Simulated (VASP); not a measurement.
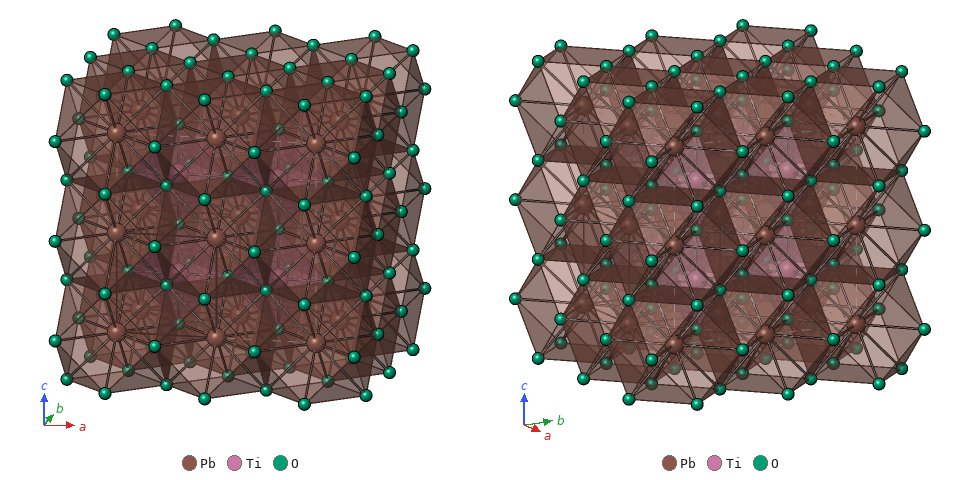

Polyhedra are drawn about Pb and Ti (bonds: O–Pb below 3.2 Å and O–Ti below 2.2 Å); other atoms are plain spheres. Two views of the same piece.

The compound is TiPbO3 (space group Pm-3m, No. 221), taken as a cell listed in the Materials Project, as set up for an electronic-structure calculation.

What figure surrounds each Pb or Ti atom, and what does it share with the other drawn polyhedra?

Answer. Pb: PbO12 cuboctahedron, sharing corners with twelve neighbours and faces with 14 neighbours; Ti: TiO6 octahedron, sharing faces with eight neighbours and corners with six neighbours.

How do these polyhedra hang together as a whole?

Answer. They form a three-dimensional framework of corner- and face-sharing cuboctahedra and octahedra.

How far apart are the centres of linked polyhedra?

Answer. Centre to centre across a shared corner: 3.97 to 5.61 Å; across a shared face: 3.44 to 3.97 Å.

The PBE single point behind this (5 atoms in its input) took 22 s on one MPI rank of Intel Xeon 6975P-C (Granite Rapids). Command: `mpirun -np 1 vasp_std > vasp.out`. The host was shared with other jobs.
